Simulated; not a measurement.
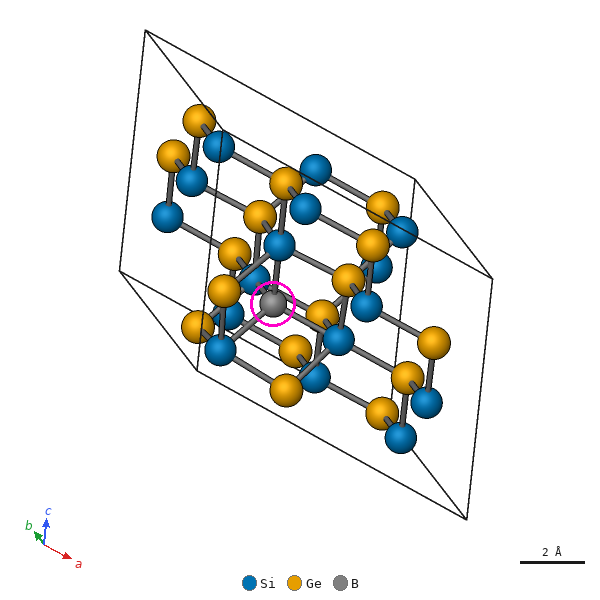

A ball-and-stick rendering, viewed slightly off an axis. One supercell is framed, with atoms on its boundary repeated. The host is SiGe, in a cell of 32 sites, and the cell carries a charge of +2. A ring marks the defect's site.

### What imperfection does the supercell contain?

An interstitial boron atom. It is bonded to four Si in a tetrahedral arrangement at about 2.3 Å.

Electronic-structure method: DFT PBE, scalar-relativistic, plane waves, PAW. Parameters: E_cut = 420 eV, k-grid 2×2×2, Gaussian smearing of 0.01 eV, collinear spins.

### Does the calculation give a net moment?

Yes, 1.0 μB in the cell.

The atoms were relaxed in the host's cell with DFT PBE, scalar-relativistic, plane waves, PAW.

The PBE relaxation behind this (33 atoms in its input) needed 77 s (wall time) on 4 threads (processor not recorded). The program was a development build.
